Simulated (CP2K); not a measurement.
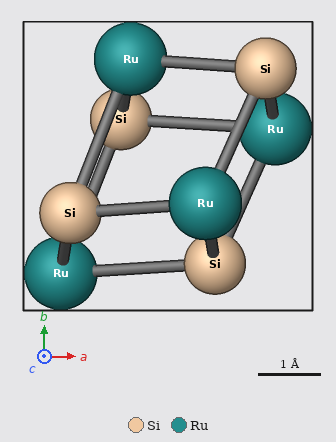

**Figure 1.** The input geometry (ball-and-stick view of the cell of the calculation, along the c axis). An atom can appear more than once, as a periodic image.

# RuSi: single-point calculation

The run: single-point calculation of RuSi (P2₁3, 8 atoms in the cell). Method and program: DFT, PBE, Gaussian and plane waves, basis DZVP-MOLOPT-SR-GTH, GTH potentials (CP2K 2026.2).

The structure derives from a Materials Project entry. The geometry comes from this level: r2SCAN.

Input file:
```
&GLOBAL
 PROJECT run
 RUN_TYPE ENERGY_FORCE
 PRINT_LEVEL LOW
&END GLOBAL
&FORCE_EVAL
 METHOD QS
 STRESS_TENSOR ANALYTICAL
 &DFT
  BASIS_SET_FILE_NAME BASIS_MOLOPT
  POTENTIAL_FILE_NAME GTH_POTENTIALS
  &QS
   EXTRAPOLATION USE_GUESS
  &END QS
  &MGRID
   CUTOFF 350
   REL_CUTOFF 50
  &END MGRID
  &XC
   &XC_FUNCTIONAL PBE
   &END XC_FUNCTIONAL
  &END XC
  &KPOINTS
   SCHEME MONKHORST-PACK 5 5 5
   SYMMETRY F
   FULL_GRID F
  &END KPOINTS
  &SCF
   ADDED_MOS 14
   EPS_SCF 1e-6
   MAX_SCF 80
   &DIAGONALIZATION
   &END DIAGONALIZATION
   &MIXING
    METHOD BROYDEN_MIXING
    ALPHA 0.3
   &END MIXING
   &SMEAR
    METHOD FERMI_DIRAC
    ELECTRONIC_TEMPERATURE [K] 232
   &END SMEAR
   &PRINT
    &ITERATION_INFO
    &END ITERATION_INFO
   &END PRINT
  &END SCF
  &PRINT
   &BAND_STRUCTURE
    FILE_NAME bands.bs
    ADDED_MOS 6
    &KPOINT_SET
     UNITS B_VECTOR
     SPECIAL_POINT 0.00000000 0.00000000 0.00000000
     NPOINTS 0
    &END KPOINT_SET
    &KPOINT_SET
     UNITS B_VECTOR
     SPECIAL_POINT 0.00000000 0.50000000 0.00000000
     NPOINTS 0
    &END KPOINT_SET
    &KPOINT_SET
     UNITS B_VECTOR
     SPECIAL_POINT 0.50000000 0.50000000 0.00000000
     NPOINTS 0
    &END KPOINT_SET
    &KPOINT_SET
     UNITS B_VECTOR
     SPECIAL_POINT 0.50000000 0.50000000 0.50000000
     NPOINTS 0
    &END KPOINT_SET
    &KPOINT_SET
     UNITS B_VECTOR
     SPECIAL_POINT 0.50000000 0.00000000 0.00000000
     NPOINTS 0
    &END KPOINT_SET
    &KPOINT_SET
     UNITS B_VECTOR
     SPECIAL_POINT 0.00000000 0.00000000 0.21875000
     NPOINTS 0
    &END KPOINT_SET
    &KPOINT_SET
     UNITS B_VECTOR
     SPECIAL_POINT 0.00000000 0.23177100 0.29687500
     NPOINTS 0
    &END KPOINT_SET
    &KPOINT_SET
     UNITS B_VECTOR
     SPECIAL_POINT 0.00000000 0.16666667 0.33333333
     NPOINTS 0
    &END KPOINT_SET
    &KPOINT_SET
     UNITS B_VECTOR
     SPECIAL_POINT 0.25000000 0.00000000 0.00000000
     NPOINTS 0
    &END KPOINT_SET
    &KPOINT_SET
     UNITS B_VECTOR
     SPECIAL_POINT 0.00000000 0.25000000 0.00000000
     NPOINTS 0
    &END KPOINT_SET
    &KPOINT_SET
     UNITS B_VECTOR
     SPECIAL_POINT 0.00000000 0.00000000 0.25000000
     NPOINTS 0
    &END KPOINT_SET
    &KPOINT_SET
     UNITS B_VECTOR
     SPECIAL_POINT 0.25000000 0.25000000 0.00000000
     NPOINTS 0
    &END KPOINT_SET
    &KPOINT_SET
     UNITS B_VECTOR
     SPECIAL_POINT 0.25000000 0.00000000 0.25000000
     NPOINTS 0
    &END KPOINT_SET
    &KPOINT_SET
     UNITS B_VECTOR
     SPECIAL_POINT 0.00000000 0.25000000 0.25000000
     NPOINTS 0
    &END KPOINT_SET
    &KPOINT_SET
     UNITS B_VECTOR
     SPECIAL_POINT 0.25000000 0.25000000 0.25000000
     NPOINTS 0
    &END KPOINT_SET
   &END BAND_STRUCTURE
  &END PRINT
 &END DFT
 &SUBSYS
  &CELL
   A 4.70482359 0.00000000 0.00000000
   B 0.00000000 4.70482359 0.00000000
   C 0.00000000 0.00000000 4.70482359
  &END CELL
  &COORD
   SCALED
   Si 0.16242402 0.33757598 0.66242402
   Si 0.33757598 0.66242402 0.16242402
   Si 0.66242402 0.16242402 0.33757598
   Si 0.83757598 0.83757598 0.83757598
   Ru 0.87059904 0.62940096 0.37059904
   Ru 0.62940096 0.37059904 0.87059904
   Ru 0.37059904 0.87059904 0.62940096
   Ru 0.12940096 0.12940096 0.12940096
  &END COORD
  &KIND Si
   BASIS_SET DZVP-MOLOPT-SR-GTH
   POTENTIAL GTH-PBE
  &END KIND
  &KIND Ru
   BASIS_SET DZVP-MOLOPT-SR-GTH
   POTENTIAL GTH-PBE
  &END KIND
 &END SUBSYS
 &PRINT
  &STRESS_TENSOR
  &END STRESS_TENSOR
  &FORCES
  &END FORCES
 &END PRINT
&END FORCE_EVAL
```

Hardware: 2 threads of Arm Neoverse V1, 24 GiB of memory available, shared host.

Run as:
```bash
cp2k.psmp -i run.inp
```

Output:
```
os6wz1

 CP2K| version string:                                       CP2K version 2026.2
 CP2K|            -lib tblite libvori libbqb
 CP2K| Input file name                                                   run.inp

 GLOBAL| Force Environment number                                              1
 GLOBAL| Cholesky decomposition library                                ScaLAPACK
 GLOBAL| Direct generalized diagonalization requested                          F
 GLOBAL| Matrix multiplication library                                 ScaLAPACK

 GENERATE|  Preliminary Number of Bonds generated:                             0
 GENERATE|  Achieved consistency in connectivity generation.

 *******************************************************************************
 *******************************************************************************
 **                                                                           **
 **     #####                         ##              ##                      **
 **    ##   ##            ##          ##              ##                      **
 **   ##     ##                       ##            ######                    **
 **   ##     ##  ##   ##  ##   #####  ##  ##   ####   ##    #####    #####    **
 **   ##     ##  ##   ##  ##  ##      ## ##   ##      ##   ##   ##  ##   ##   **
 **   ##  ## ##  ##   ##  ##  ##      ####     ###    ##   ######   ######    **
 **    ##  ###   ##   ##  ##  ##      ## ##      ##   ##   ##       ##        **
 **     #######   #####   ##   #####  ##  ##  ####    ##    #####   ##        **
 **           ##                                                    ##        **
 **                                                                           **
 **                                                ... make the atoms dance   **
 **                                                                           **
 **                      J. Chem. Phys. 152, 194103 (2020)                    **
 **                                                                           **
 *******************************************************************************

 TOTAL NUMBERS AND MAXIMUM NUMBERS

  Total number of            - Atomic kinds:                                   2
                             - Atoms:                                          8
                             - Shell sets:                                     8
                             - Shells:                                        52
                             - Primitive Cartesian functions:                 44
                             - Cartesian basis functions:                    180
                             - Spherical basis functions:                    156

  Maximum angular momentum of- Orbital basis functions:                        3
                             - Local part of the GTH pseudopotential:          2
                             - Non-local part of the GTH pseudopotential:      4

 SCF PARAMETERS         Density guess:                                    ATOMIC
                        --------------------------------------------------------
                        max_scf:                                              80
                        max_scf_history:                                       0
                        max_diis:                                              4
                        --------------------------------------------------------
                        eps_scf:                                        1.00E-06
                        eps_scf_history:                                0.00E+00
                        eps_diis:                                       1.00E-01
                        eps_eigval:                                     1.00E-05
                        --------------------------------------------------------
                        level_shift [a.u.]:                             0.000000
                        added MOs                                        14    0
                        --------------------------------------------------------
                        Mixing method:                            BROYDEN_MIXING
                                                charge density mixing in g-space
                        --------------------------------------------------------
                        Smear method:                                FERMI_DIRAC
                        Electronic temperature [K]:                        232.0
                        Electronic temperature [a.u.]:                  7.35E-04
                        Accuracy threshold:                             1.00E-10
                        --------------------------------------------------------
                        No outer SCF

 Extrapolation method: initial_guess

 Number of electrons:                                                         80
 Number of occupied orbitals:                                                 40
 Number of molecular orbitals:                                                54

 Number of orbital functions:                                                156
 Number of independent orbital functions:                                    156

 SCF WAVEFUNCTION OPTIMIZATION

  ------------------------------------------------------------------------------
     1 NoMix/Diag. 0.30E+00    3.0     1.12299954      -397.3451945408 -3.97E+02
     2 Broy./Diag. 0.30E+00    3.8     0.08906108      -400.6218686455 -3.28E+00
     3 Broy./Diag. 0.30E+00    3.8     0.02316160      -395.7305338080  4.89E+00
     4 Broy./Diag. 0.30E+00    3.8     0.03289473      -394.9650874041  7.65E-01
     5 Broy./Diag. 0.30E+00    3.8     0.00311466      -394.7196279886  2.45E-01
     6 Broy./Diag. 0.30E+00    3.8     0.00090182      -394.7713000170 -5.17E-02
     7 Broy./Diag. 0.30E+00    3.8     0.00030424      -394.7670229168  4.28E-03
     8 Broy./Diag. 0.30E+00    3.8     0.00013805      -394.7730793837 -6.06E-03
     9 Broy./Diag. 0.30E+00    3.8     0.00007248      -394.7744369843 -1.36E-03
    10 Broy./Diag. 0.30E+00    3.8     0.00003433      -394.7742550107  1.82E-04
    11 Broy./Diag. 0.30E+00    3.8     0.00000180      -394.7741592318  9.58E-05
    12 Broy./Diag. 0.30E+00    3.8     0.00000231      -394.7740397614  1.19E-04
    13 Broy./Diag. 0.30E+00    3.8     0.00000051      -394.7740091290  3.06E-05

  *** SCF run converged in    13 steps ***

  Electronic density on regular grids:        -79.9999999958        0.0000000042
  Core density on regular grids:               79.9999999941       -0.0000000059
  Total charge density on r-space grids:       -0.0000000017
  Total charge density g-space grids:          -0.0000000017

  Overlap energy of the core charge distribution:               0.00000000003814
  Self energy of the core charge distribution:               -712.81119477407856
  Core Hamiltonian energy:                                    166.52792053228910
  Hartree energy:                                             197.34107727467929
  Exchange-correlation energy:                                -45.83180978461775
  Electronic entropic energy:                                  -0.00000237728842
  Fermi energy:                                                 0.54933073992366

  Total energy:                                              -394.77400912896928
  Total energy (extrapolated to T->0):                       -394.77400794032508

 KPOINTS| Band Structure Calculation
 KPOINTS| Number of k-point sets                                              15
 KPOINTS| Number of added MOs/bands                                            6
 KPOINTS| Number of k-points in set    1                                       1
 KPOINTS| In units of b-vector [2pi/Bohr]
 KPOINTS| Special point     1 not specifi     0.000000     0.000000     0.000000
 KPOINTS| Time for k-point line                                            0.022
 KPOINTS| Number of k-points in set    2                                       1
 KPOINTS| In units of b-vector [2pi/Bohr]
 KPOINTS| Special point     1 not specifi     0.000000     0.500000     0.000000
 KPOINTS| Time for k-point line                                            0.023
 KPOINTS| Number of k-points in set    3                                       1
 KPOINTS| In units of b-vector [2pi/Bohr]
 KPOINTS| Special point     1 not specifi     0.500000     0.500000     0.000000
 KPOINTS| Time for k-point line                                            0.022
 KPOINTS| Number of k-points in set    4                                       1
 KPOINTS| In units of b-vector [2pi/Bohr]
 KPOINTS| Special point     1 not specifi     0.500000     0.500000     0.500000
 KPOINTS| Time for k-point line                                            0.023
 KPOINTS| Number of k-points in set    5                                       1
 KPOINTS| In units of b-vector [2pi/Bohr]
 KPOINTS| Special point     1 not specifi     0.500000     0.000000     0.000000
 KPOINTS| Time for k-point line                                            0.023
 KPOINTS| Number of k-points in set    6                                       1
 KPOINTS| In units of b-vector [2pi/Bohr]
 KPOINTS| Special point     1 not specifi     0.000000     0.000000     0.218750
 KPOINTS| Time for k-point line                                            0.022
 KPOINTS| Number of k-points in set    7                                       1
 KPOINTS| In units of b-vector [2pi/Bohr]
 KPOINTS| Special point     1 not specifi     0.000000     0.231771     0.296875
 KPOINTS| Time for k-point line                                            0.023
 KPOINTS| Number of k-points in set    8                                       1
 KPOINTS| In units of b-vector [2pi/Bohr]
 KPOINTS| Special point     1 not specifi     0.000000     0.166667     0.333333
 KPOINTS| Time for k-point line                                            0.023
 KPOINTS| Number of k-points in set    9                                       1
 KPOINTS| In units of b-vector [2pi/Bohr]
 KPOINTS| Special point     1 not specifi     0.250000     0.000000     0.000000
 KPOINTS| Time for k-point line                                            0.023
 KPOINTS| Number of k-points in set   10                                       1
 KPOINTS| In units of b-vector [2pi/Bohr]
 KPOINTS| Special point     1 not specifi     0.000000     0.250000     0.000000
 KPOINTS| Time for k-point line                                            0.023
 KPOINTS| Number of k-points in set   11                                       1
 KPOINTS| In units of b-vector [2pi/Bohr]
 KPOINTS| Special point     1 not specifi     0.000000     0.000000     0.250000
 KPOINTS| Time for k-point line                                            0.022
 KPOINTS| Number of k-points in set   12                                       1
 KPOINTS| In units of b-vector [2pi/Bohr]
 KPOINTS| Special point     1 not specifi     0.250000     0.250000     0.000000
 KPOINTS| Time for k-point line                                            0.023
 KPOINTS| Number of k-points in set   13                                       1
 KPOINTS| In units of b-vector [2pi/Bohr]
 KPOINTS| Special point     1 not specifi     0.250000     0.000000     0.250000
 KPOINTS| Time for k-point line                                            0.023
 KPOINTS| Number of k-points in set   14                                       1
 KPOINTS| In units of b-vector [2pi/Bohr]
 KPOINTS| Special point     1 not specifi     0.000000     0.250000     0.250000
 KPOINTS| Time for k-point line                                            0.023
 KPOINTS| Number of k-points in set   15                                       1
 KPOINTS| In units of b-vector [2pi/Bohr]
 KPOINTS| Special point     1 not specifi     0.250000     0.250000     0.250000
 KPOINTS| Time for k-point line                                            0.023

 ENERGY| Total FORCE_EVAL ( QS ) energy [hartree]           -394.773995193050780

 FORCES| Atomic forces [hartree/bohr]
 FORCES|   Atom     x               y               z               |f|
 FORCES|      1 -2.28536047E-04  2.28447594E-04 -2.28463597E-04   3.95743153E-04
 FORCES|      2  2.28544975E-04 -2.28485356E-04 -2.28575936E-04   3.95834968E-04
 FORCES|      3 -2.28516775E-04 -2.28638629E-04  2.28469713E-04   3.95845865E-04
 FORCES|      4  2.28399084E-04  2.28529275E-04  2.28624030E-04   3.95803889E-04
 FORCES|      5 -1.17584781E-03  1.17580002E-03 -1.17591802E-03   2.03664110E-03
 FORCES|      6  1.17604424E-03 -1.17584303E-03 -1.17585901E-03   2.03674527E-03
 FORCES|      7 -1.17591619E-03 -1.17582965E-03  1.17590135E-03   2.03668806E-03
 FORCES|      8  1.17582845E-03  1.17601967E-03  1.17582141E-03   2.03670096E-03
 FORCES| Sum    -7.66392054E-11 -1.09940759E-10 -6.50291748E-11
 FORCES| Total atomic force                                       1.48960840E-10

 STRESS| Analytical stress tensor [bar]
 STRESS|                        x                   y                   z
 STRESS|      x        5.71715169625E+04  -2.14116628672E-01  -1.57831292741E-01
 STRESS|      y       -2.14116628672E-01   5.71710974044E+04   1.11358865654E-01
 STRESS|      z       -1.57831292741E-01   1.11358865654E-01   5.71715484812E+04
 STRESS| 1/3 Trace                                             5.71713876161E+04
 STRESS| Determinant                                           1.86868543025E+14

 STRESS| Eigenvectors and eigenvalues of the analytical stress tensor [bar]
 STRESS|                        1                   2                   3
 STRESS| Eigenvalues   5.71710038784E+04   5.71713894007E+04   5.71717695690E+04
 STRESS|      x           0.361301269829      0.633675493990      0.684044414301
 STRESS|      y           0.928552222421     -0.177508724114     -0.326008317532
 STRESS|      z          -0.085159630437      0.752958180233     -0.652534915666
```

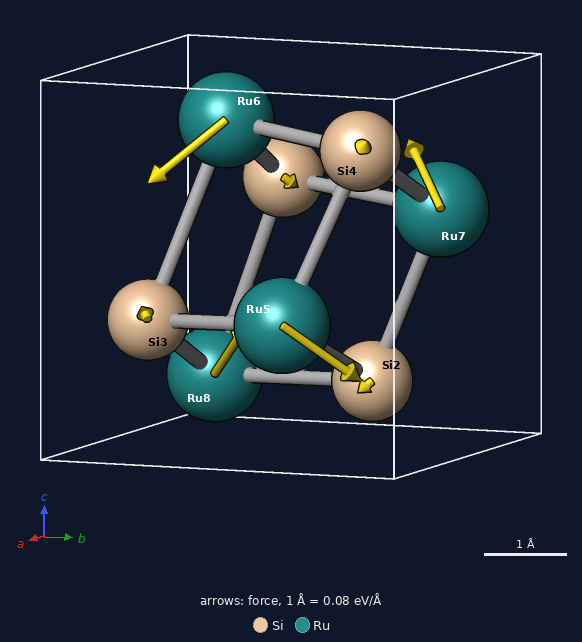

**Figure 2.** Forces on the atoms as yellow arrows (ball-and-stick view of the cell of the calculation, seen slightly off an axis; atoms are numbered from 1 in the order of the input). The largest act on all 4 Ru atoms (0.10 eV/Å). The geometry is not a stationary point of this energy.

Key numbers:

```csv
quantity,value
outcome,converged
space group (tolerance 0.01 Å),P2₁3 (198)
electrons treated,80
free energy,−10742.3476 eV
band gap,0.23 eV
pressure,5.72 GPa
largest force (length of the vector),0.105 eV/Å
wall time,60 s (CPU time 1.7 min)
peak memory,0.54 GiB
```

The cell is under a pressure of 5.7 GPa at this level, so it is not at its equilibrium volume.
